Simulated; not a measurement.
System: WO₃, space group P4/nmm (No. 129).

Structure:
```xyz
8
Lattice="5.3430 0.0000 0.0000 0.0000 5.3430 0.0000 0.0000 0.0000 4.0146" Properties=species:S:1:pos:R:3 pbc="T T T"
W     2.6715    0.0000    3.7391
W     0.0000    2.6715    0.2756
O     1.3357    4.0072    0.0000
O     4.0072    4.0072    0.0000
O     4.0072    1.3357    0.0000
O     1.3357    1.3357    0.0000
O     2.6715    0.0000    1.9874
O     0.0000    2.6715    2.0273
```

How it was computed, with an electronic-structure code: harmonic phonon frequencies at the zone centre with atoms at rest in the given cell, without the long-range term of polar modes, the three translations left out, imaginary frequencies are negative; plane waves with PAW datasets, Γ-centred k mesh. Level: PBE, no spin polarisation.

wave cutoff 420 eV; k mesh 8×8×10; occupations fixed; pressure 0 GPa; phonon method linear response.

Describe the result: the zone-centre optical phonon frequencies (the three acoustic modes are left out).

Three modes are imaginary, the softest at 160.6i cm⁻¹, so the structure is dynamically unstable. The highest mode lies at 1009.9 cm⁻¹ (without the field of polar modes).

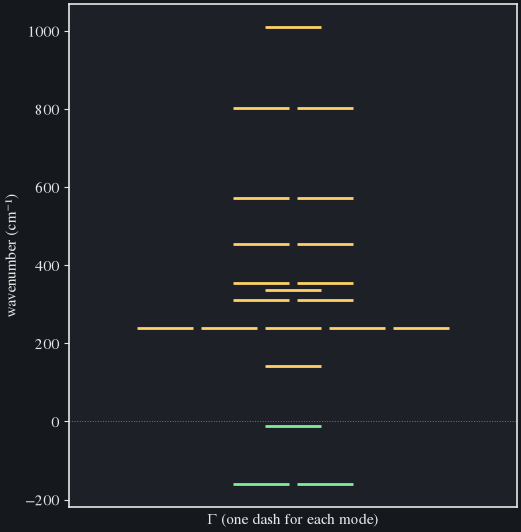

Imaginary frequencies are drawn as negative.

Caveats: a crossing between the sampled k points may be missed; response not fully shown to be converged on the k mesh.

The PBE phonon run behind this took 7.1 min of wall time on 2 threads of Intel Xeon 6975P-C (Granite Rapids), with a peak memory of 4.7 GiB. Command: `dft run input.yaml --threads 2 --pin off --max-ram 7168MiB --backend cpu --events-out ev --progress --plain --runs-dir out`. The host was shared with other jobs. The program was a development build.
